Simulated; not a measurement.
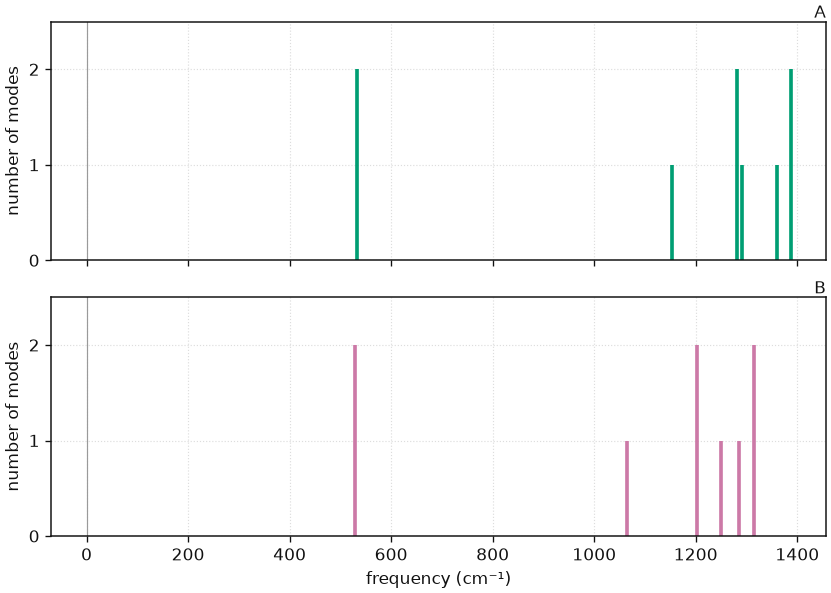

The figure compares two calculations of the zone-centre optical phonon frequencies (the three acoustic modes are left out). The first is for C, space group P6_3/mmc (No. 194).

Cell as given: a = 2.498 Å, b = 2.498 Å, c = 4.159 Å, α = 90.00°, β = 90.00°, γ = 120.00°; 4 atoms.

Calculation: infrared-active and silent optical phonons at the zone centre of an insulator with atoms at rest in the given cell, intensity summed over the level, zero macroscopic field, imaginary frequencies are negative; PAW. Level: PBE, no spin polarisation.

- wave cutoff: 420 eV
- k mesh: 12×12×6
- occupations: fixed
- pressure: 7 GPa

In the second, the cell is compressed by 5.4 % in volume, to 5.32 Å³/atom, with shape and atoms relaxed (pressure 35 GPa against 7).

**Which of A and B is the second calculation, and what did the change do?**

A. The highest mode rises from 1314.6 to 1387.6 cm⁻¹ (+5.6 %) and the lowest optical mode rises from 528.5 to 533.0 cm⁻¹ (+0.9 %). The shift of the highest mode amounts to a Grüneisen parameter of 0.98.

For both, limits of the calculation: response not fully shown to be converged on the k mesh.

Of two timed runs behind this (PBE phonon), the shorter took 21 s of wall time and the longer 22 s, on one thread of AMD EPYC 9R45 (Zen 5). Launch command: `dft run input.yaml --threads 1 --pin off --max-ram 3072MiB --backend cpu --events-out ev --progress --plain --runs-dir out`. The hosts were shared with other jobs. The program was a development build.
